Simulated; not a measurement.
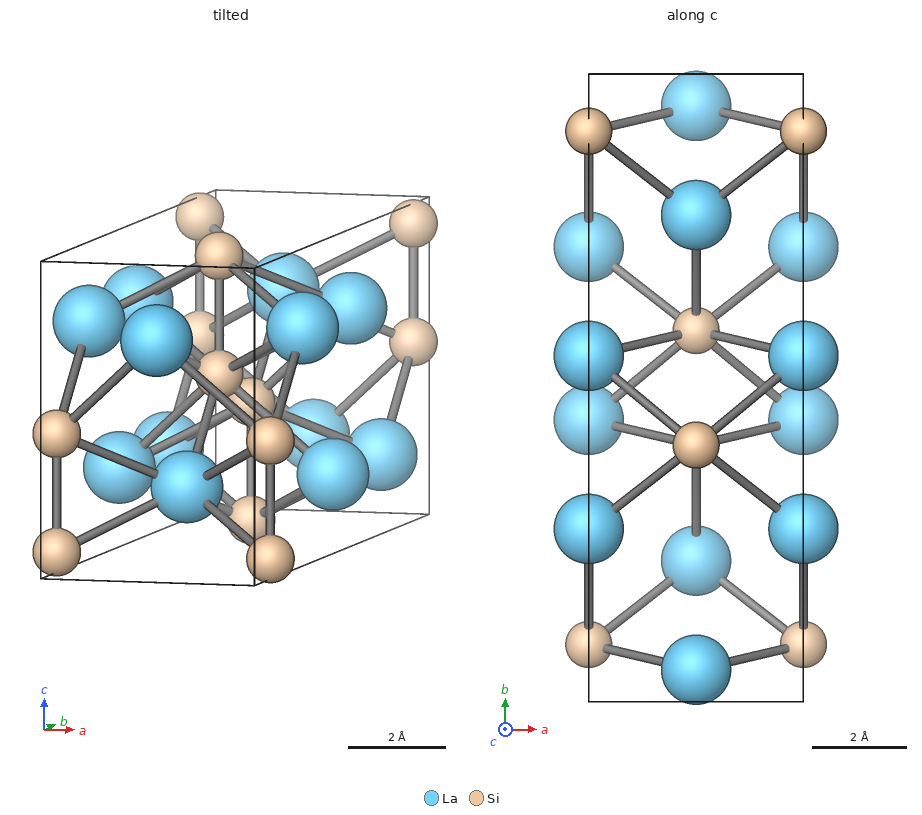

Ball-and-stick representation of a periodic structure, projected slightly off an axis and along the c axis. The edges of the conventional unit cell are marked. Cell: a = 4.61 Å, b = 13.49 Å, c = 6.64 Å, α = 90.00°, β = 90.00°, γ = 90.00°.

The cell started as a structure listed in the Materials Project. Earlier steps of the study may have refined or changed the cell and positions. It was run through an electronic-structure code as a DFT input.

**Describe the crystal.**

Composition: LaSi. It takes space group Cmcm (No. 63) on a base-centred orthorhombic lattice. It has 16 atoms to the cell (8 La, 8 Si).

All computed values are from DFT r2SCAN, scalar-relativistic, plane waves, PAW. Settings: a plane-wave cutoff of 500 eV, k-points about 0.24 Å⁻¹ apart, Gaussian smearing of 0.05 eV, no spin polarisation.

**What is the band gap, if any?**

No gap: in this calculation bands cross the Fermi level.

**What charge does Bader's analysis assign to each element?**

La +1.22 e; Si -1.22 e.

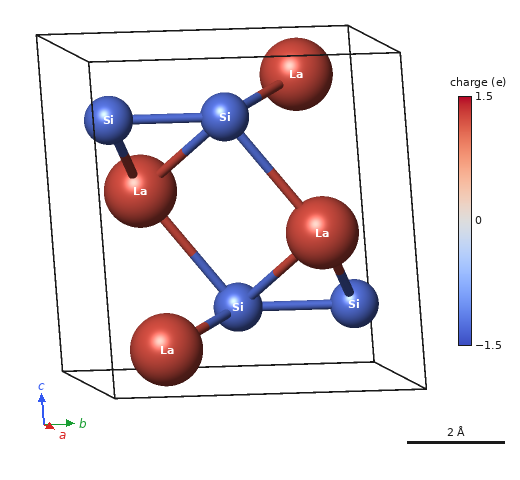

The atoms coloured by those charges. The run's cell of 8 atoms is drawn in a reduced setting, so axes and origin can differ from the first picture.

**Is the structure relaxed at this level of theory?**

Yes. All forces vanish to within 0.01 eV/Å. The pressure is 0.0 GPa, close to zero.

Time and hardware: the r2SCAN single point behind this (8 atoms in its input) took 34 s of wall time on 4 threads of AMD EPYC 9R45 (Zen 5), with a peak memory of 2.3 GiB. Command: `dft run input.yaml --threads 4 --pin off --max-ram 8192MiB --backend cpu --events-out ev --progress --plain --runs-dir out`. The host was shared, so the time is rough. The program was a development build.
